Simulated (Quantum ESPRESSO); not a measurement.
# Run report: MgO, geometry relaxation

- system: MgO (I4/mmm, 2 atoms in the cell)
- method: Kohn-Sham DFT of a periodic cell, PBE, SSSP 1.3 efficiency PBE, no spin polarisation (Quantum ESPRESSO 7.5)

The structure derives from a Materials Project entry.

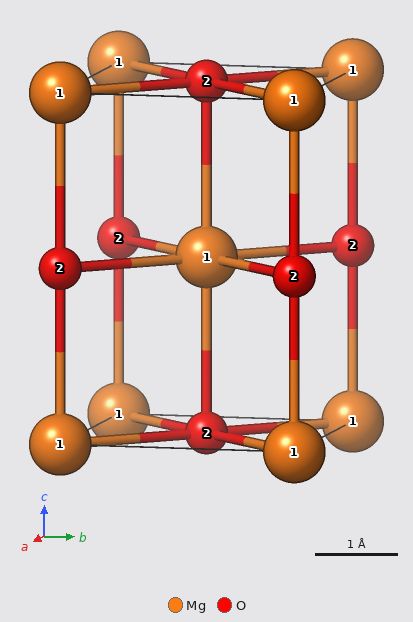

*The structure as given in the input (ball-and-stick view of the cell 2 times as large as that of the calculation, set on its symmetry axes, seen slightly off an axis; atoms are numbered from 1 in the order of the input). An atom can appear more than once, as a periodic image.*

Near neighbours in the periodic cell (some may lie outside the picture): Mg has 6 O at 2.10 to 2.18 Å; O has 6 Mg at 2.10 to 2.18 Å.

**Input**
```
&CONTROL
  calculation = 'relax'
  prefix = 'pwscf'
  outdir = './tmp'
  pseudo_dir = './pseudo'
  tprnfor = .true.
  tstress = .true.
  disk_io = 'low'
  nstep = 40
  forc_conv_thr = 0.0004
  etot_conv_thr = 1d-05
/
&SYSTEM
  ibrav = 0
  nat = 2
  ntyp = 2
  ecutwfc = 55
  ecutrho = 440
  nbnd = 9
  occupations = 'smearing'
  smearing = 'fd'
  degauss = 0.00367493
/
&ELECTRONS
  conv_thr = 4d-10
  electron_maxstep = 120
  mixing_beta = 0.5
/
&IONS
  ion_dynamics = 'bfgs'
/
ATOMIC_SPECIES
Mg    24.3050 Mg.pbe-n-kjpaw_psl.0.3.0.UPF
O     15.9990 O.pbe-n-kjpaw_psl.0.1.UPF
CELL_PARAMETERS bohr
   0.0000000000    3.9627583152    3.9627583152
   4.1212686478    0.0000000000    3.9627583152
   4.1212686478    3.9627583152    0.0000000000
ATOMIC_POSITIONS bohr
Mg     0.0000000000    0.0000000000    0.0000000000
O      4.1212686478    3.9627583152    3.9627583152
K_POINTS automatic
11 11 11 0 0 0
```

Launched with:
```bash
OMP_NUM_THREADS=1 pw.x -in pw.in > pw.out
```

**Output**
```
This program is part of the open-source Quantum ESPRESSO suite
     for quantum simulation of materials; please cite
         "P. Giannozzi et al., J. Phys.:Condens. Matter 21 395502 (2009);
         "P. Giannozzi et al., J. Phys.:Condens. Matter 29 465901 (2017);
         "P. Giannozzi et al., J. Chem. Phys. 152 154105 (2020);
          URL
     in publications or presentations arising from this work. More details at

     file Mg.pbe-n-kjpaw_psl.0.3.0.UPF: wavefunction(s)  3S renormalized
     file O.pbe-n-kjpaw_psl.0.1.UPF: wavefunction(s)  2P renormalized
     Message from routine setup:
     using ibrav=0 with symmetry is DISCOURAGED, use correct ibrav instead

     G-vector sticks info
     --------------------
     sticks:   dense  smooth     PW     G-vecs:    dense   smooth      PW
     Sum         979     491    159                20211     7127    1331

     Using Slab Decomposition

     bravais-lattice index     =            0
     lattice parameter (alat)  =       5.6042  a.u.
     unit-cell volume          =     129.4363 (a.u.)^3
     number of atoms/cell      =            2
     number of atomic types    =            2
     number of electrons       =         8.00
     number of Kohn-Sham states=            9
     kinetic-energy cutoff     =      55.0000  Ry
     charge density cutoff     =     440.0000  Ry
     scf convergence threshold =      4.0E-10
     mixing beta               =       0.5000
     number of iterations used =            8  plain     mixing
     energy convergence thresh.=      1.0E-05
     force convergence thresh. =      4.0E-04
     Exchange-correlation= SLA  PW   PBX  PBC
                           (   1   4   3   4   0   0   0)
     nstep                     =           40

     celldm(1)=   5.604187  celldm(2)=   0.000000  celldm(3)=   0.000000
     celldm(4)=   0.000000  celldm(5)=   0.000000  celldm(6)=   0.000000

     crystal axes: (cart. coord. in units of alat)
               a(1) = (   0.000000   0.707107   0.707107 )
               a(2) = (   0.735391   0.000000   0.707107 )
               a(3) = (   0.735391   0.707107   0.000000 )

     reciprocal axes: (cart. coord. in units 2 pi/alat)
               b(1) = ( -0.679910  0.707107  0.707107 )
               b(2) = (  0.679910 -0.707107  0.707107 )
               b(3) = (  0.679910  0.707107 -0.707107 )

     PseudoPot. # 1 for Mg read from file:
     Mg.pbe-n-kjpaw_psl.0.3.0.UPF
     Pseudo is Projector augmented-wave + core cor, Zval =  2.0
     Generated using "atomic" code by A. Dal Corso  v.5.0.99 svn rev. 10869
     Shape of augmentation charge: PSQ
     Using radial grid of 1129 points,  4 beta functions with:
                l(1) =   0
                l(2) =   0
                l(3) =   1
                l(4) =   1
     Q(r) pseudized with 0 coefficients

     PseudoPot. # 2 for O  read from file:
     O.pbe-n-kjpaw_psl.0.1.UPF
     Pseudo is Projector augmented-wave + core cor, Zval =  6.0
     Generated using "atomic" code by A. Dal Corso  v.5.0.99 svn rev. 10869
     Shape of augmentation charge: BESSEL
     Using radial grid of 1095 points,  4 beta functions with:
                l(1) =   0
                l(2) =   0
                l(3) =   1
                l(4) =   1
     Q(r) pseudized with 0 coefficients

     atomic species   valence    mass     pseudopotential
     Mg                2.00    24.30500     Mg( 1.00)
     O                 6.00    15.99900     O ( 1.00)

     16 Sym. Ops., with inversion, found

   Cartesian axes

     site n.     atom                  positions (alat units)
         1        Mg     tau(   1) = (   0.0000000   0.0000000   0.0000000  )
         2        O      tau(   2) = (   0.7353911   0.7071068   0.7071068  )

     number of k points=   126  Fermi-Dirac smearing, width (Ry)=  0.0037

     Number of k-points >= 100: set verbosity='high' to print them.

     Dense  grid:    20211 G-vectors     FFT dimensions: (  40,  40,  40)

     Smooth grid:     7127 G-vectors     FFT dimensions: (  27,  27,  27)

     Initial potential from superposition of free atoms

     starting charge       7.9991, renormalised to       8.0000
     Starting wfcs are    8 randomized atomic wfcs +    1 random wfcs

     Self-consistent Calculation

     iteration #  1     ecut=    55.00 Ry     beta= 0.50
     Davidson diagonalization with overlap
     ethr =  1.00E-02,  avg # of iterations =  5.3

     total energy              =     -75.41198202 Ry
     estimated scf accuracy    <       0.37960638 Ry

     iteration #  2     ecut=    55.00 Ry     beta= 0.50
     Davidson diagonalization with overlap
     ethr =  4.75E-03,  avg # of iterations =  1.9

     total energy              =     -75.52146291 Ry
     estimated scf accuracy    <       0.07752808 Ry

     iteration #  3     ecut=    55.00 Ry     beta= 0.50
     Davidson diagonalization with overlap
     ethr =  9.69E-04,  avg # of iterations =  1.1

     total energy              =     -75.53574980 Ry
     estimated scf accuracy    <       0.00348633 Ry

     iteration #  4     ecut=    55.00 Ry     beta= 0.50
     Davidson diagonalization with overlap
     ethr =  4.36E-05,  avg # of iterations =  4.7

     total energy              =     -75.53647063 Ry
     estimated scf accuracy    <       0.00021299 Ry

     iteration #  5     ecut=    55.00 Ry     beta= 0.50
     Davidson diagonalization with overlap
     c_bands:  1 eigenvalues not converged
     ethr =  2.66E-06,  avg # of iterations =  3.7

     total energy              =     -75.53658675 Ry
     estimated scf accuracy    <       0.00000074 Ry

     iteration #  6     ecut=    55.00 Ry     beta= 0.50
     Davidson diagonalization with overlap
     ethr =  9.26E-09,  avg # of iterations =  4.3

     total energy              =     -75.53658950 Ry
     estimated scf accuracy    <       0.00000089 Ry

     iteration #  7     ecut=    55.00 Ry     beta= 0.50
     Davidson diagonalization with overlap
     ethr =  9.26E-09,  avg # of iterations =  1.7

     total energy              =     -75.53658966 Ry
     estimated scf accuracy    <          3.6E-09 Ry

     iteration #  8     ecut=    55.00 Ry     beta= 0.50
     Davidson diagonalization with overlap
     ethr =  4.45E-11,  avg # of iterations =  5.9

     total energy              =     -75.53658968 Ry
     estimated scf accuracy    <          1.2E-09 Ry

     iteration #  9     ecut=    55.00 Ry     beta= 0.50
     Davidson diagonalization with overlap
     ethr =  1.45E-11,  avg # of iterations =  1.3

     End of self-consistent calculation

     Number of k-points >= 100: set verbosity='high' to print the bands.

     the Fermi energy is     7.4829 ev

!    total energy              =     -75.53658968 Ry
     total all-electron energy =      -551.437691 Ry
     estimated scf accuracy    <          6.9E-11 Ry
     smearing contrib. (-TS)   =       0.00000000 Ry
     internal energy E=F+TS    =     -75.53658968 Ry

     The total energy is F=E-TS. E is the sum of the following terms:
     one-electron contribution =      -9.67939644 Ry
     hartree contribution      =      10.34326625 Ry
     xc contribution           =      -9.31477413 Ry
     ewald contribution        =     -26.08713462 Ry
     one-center paw contrib.   =     -40.79855073 Ry

     convergence has been achieved in   9 iterations

     Forces acting on atoms (cartesian axes, Ry/au):

     atom    1 type  1   force =    -0.00000000   -0.00000000    0.00000000
     atom    2 type  2   force =     0.00000000    0.00000000   -0.00000000

     Total force =     0.000000     Total SCF correction =     0.000000

     Computing stress (Cartesian axis) and pressure

          total   stress  (Ry/bohr**3)                   (kbar)     P=        3.18
  -0.00028283   0.00000000   0.00000000          -41.61        0.00        0.00
   0.00000000   0.00017381  -0.00000000            0.00       25.57       -0.00
  -0.00000000  -0.00000000   0.00017381           -0.00       -0.00       25.57

     BFGS Geometry Optimization
     Energy error            =      2.4E-61 Ry
     Gradient error          =      3.4E-31 Ry/Bohr

     bfgs converged in   1 scf cycles and   0 bfgs steps
     (criteria: energy <  1.0E-05 Ry, force <  4.0E-04 Ry/Bohr)

     End of BFGS Geometry Optimization

     Final energy             =     -75.5365896817 Ry
Begin final coordinates

ATOMIC_POSITIONS (bohr)
Mg               0.0000000000        0.0000000000        0.0000000000
O                4.1212686478        3.9627583152        3.9627583152
End final coordinates

=------------------------------------------------------------------------------=
   JOB DONE.
=------------------------------------------------------------------------------=
```

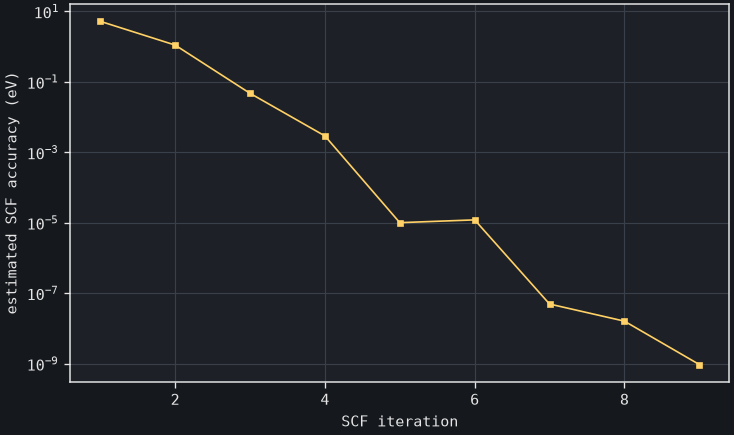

*Convergence of the self-consistent field: estimated SCF accuracy against the iteration.*

The field takes 9 iterations in all.

**Summary**

```tsv
quantity	value
outcome	converged
space group (tolerance 0.01 Å)	I4/mmm (139)
electrons treated	8
free energy	−1027.7277 eV
Fermi energy	7.483 eV
gap on the k-point mesh	4.41 eV
pressure	0.32 GPa
final volume	19.18 Å³
largest force (length of the vector)	under 0.001 eV/Å
hardware	1 thread of Arm Neoverse V1, 24 GiB of memory available, shared host
wall time	19 s
peak memory	0.06 GiB
```
